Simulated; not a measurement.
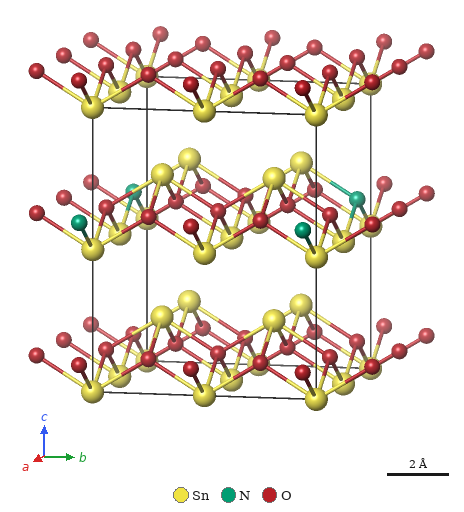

A defect cell of composition Sn16NO15, before the relaxation. Style: ball-and-stick. Shown: the cell of the calculation, slightly off an axis.

Case: N on a O site (e), charge +0, atoms relaxed at the host's cell.

The calculation used DFT PBEsol, scalar-relativistic, plane waves, PAW.

The input:
```yaml
crystal:
  lattice:
    - [5.3809106789, 5.3809514925, 0.0]
    - [5.3809106789, -5.3809514925, 0.0]
    - [0.0, 0.0, -9.494819992]
  atoms:
    - { symbol: Sn, position: [0.0004066127, 0.4995933873, 0.0001357424] }
    - { symbol: Sn, position: [0.5004066127, 0.4995933873, 0.0001357424] }
    - { symbol: Sn, position: [0.0004066127, 0.9995933873, 0.0001357424] }
    - { symbol: Sn, position: [0.5004066127, 0.9995933873, 0.0001357424] }
    - { symbol: Sn, position: [0.4995933873, 0.0004066127, 0.5001357424] }
    - { symbol: Sn, position: [0.9995933873, 0.0004066127, 0.5001357424] }
    - { symbol: Sn, position: [0.4995933873, 0.5004066127, 0.5001357424] }
    - { symbol: Sn, position: [0.9995933873, 0.5004066127, 0.5001357424] }
    - { symbol: Sn, position: [0.2495963991, 0.2504036009, 0.7428601638] }
    - { symbol: Sn, position: [0.7495963991, 0.2504036009, 0.7428601638] }
    - { symbol: Sn, position: [0.2495963991, 0.7504036009, 0.7428601638] }
    - { symbol: Sn, position: [0.7495963991, 0.7504036009, 0.7428601638] }
    - { symbol: Sn, position: [0.2504036009, 0.2495963991, 0.2428601638] }
    - { symbol: Sn, position: [0.7504036009, 0.2495963991, 0.2428601638] }
    - { symbol: Sn, position: [0.2504036009, 0.7495963991, 0.2428601638] }
    - { symbol: Sn, position: [0.7504036009, 0.7495963991, 0.2428601638] }
    - { symbol: "N", position: [0.2496108801, 0.0003905015, 0.6215020469] }
    - { symbol: O, position: [0.7496108801, 0.0003905015, 0.6215020469] }
    - { symbol: O, position: [0.2496108801, 0.5003905015, 0.6215020469] }
    - { symbol: O, position: [0.7496108801, 0.5003905015, 0.6215020469] }
    - { symbol: O, position: [0.2503891199, 0.4996094985, 0.1215020469] }
    - { symbol: O, position: [0.7503891199, 0.4996094985, 0.1215020469] }
    - { symbol: O, position: [0.2503891199, 0.9996094985, 0.1215020469] }
    - { symbol: O, position: [0.7503891199, 0.9996094985, 0.1215020469] }
    - { symbol: O, position: [0.4996094985, 0.2503891199, 0.6215020469] }
    - { symbol: O, position: [0.9996094985, 0.2503891199, 0.6215020469] }
    - { symbol: O, position: [0.4996094985, 0.7503891199, 0.6215020469] }
    - { symbol: O, position: [0.9996094985, 0.7503891199, 0.6215020469] }
    - { symbol: O, position: [0.0003905015, 0.2496108801, 0.1215020469] }
    - { symbol: O, position: [0.5003905015, 0.2496108801, 0.1215020469] }
    - { symbol: O, position: [0.0003905015, 0.7496108801, 0.1215020469] }
    - { symbol: O, position: [0.5003905015, 0.7496108801, 0.1215020469] }
basis:
  ecutwfc: 420
  xc_grid: 2
kpoints:
  mp_grid: { grid: [4, 4, 3], shift: [0.5, 0.5, 0.0] }
hamiltonian:
  xc: pbesol
scf:
  occupations: { method: gaussian, width: 0.1 }
output:
  forces: true
  stress: false
  eigenvalues: true
  write_density: true
  write_potential: true
  elf: true
  volumetric_format: npy
relax:
  adjacent_minimum: "off"
  f_tol: 0.025
  max_steps: 45
```

Run as
```bash
dft run input.yaml --threads 4 --pin off --max-ram 10240MiB --backend cpu --events-out ev --progress --plain --runs-dir out
```

> Where does the relaxation end?

The energy falls by 0.196 eV per cell of the calculation in 5 accepted moves (7 points after the start). The largest force component goes from 0.72 to 0.0011 eV/Å. The line search rejected the trial step at point 4 of the run, counted from 0. 1 step only repeated the SCF at the same geometry. The largest move is that of O27, 0.062 Å along [1 −1 0]. Largest moves by element: O 0.062 Å, Sn 0.056 Å, N 0.004 Å. The cell doesn't change. Some distances before and after: Sn11–N17 2.224 → 2.171 Å, Sn11–O19 2.224 → 2.267 Å, Sn10–O25 2.224 → 2.187 Å, Sn11–O27 2.224 → 2.246 Å. Bond angles that change, for instance: Sn5–O27–Sn11 105.6° → 100.6°, N17–Sn11–O27 74.4° → 76.9°, O27–Sn11–O28 117.6° → 119.8°.

The end point in the same view:

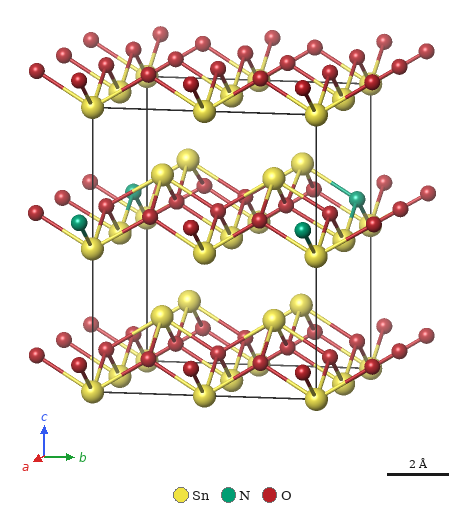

Limits of the set-up: the cell has an odd number of electrons but was run without spin polarisation; the periodic images lie only 7.6 Å apart, so the values are limited by the cell's size.

Time and hardware: the PBEsol relaxation behind this (32 atoms in its input) took 6.7 min of wall time on 4 threads of Intel Xeon Platinum 8488C (Sapphire Rapids), with a peak memory of 2.8 GiB. The machine was shared with other jobs. The program was a development build.
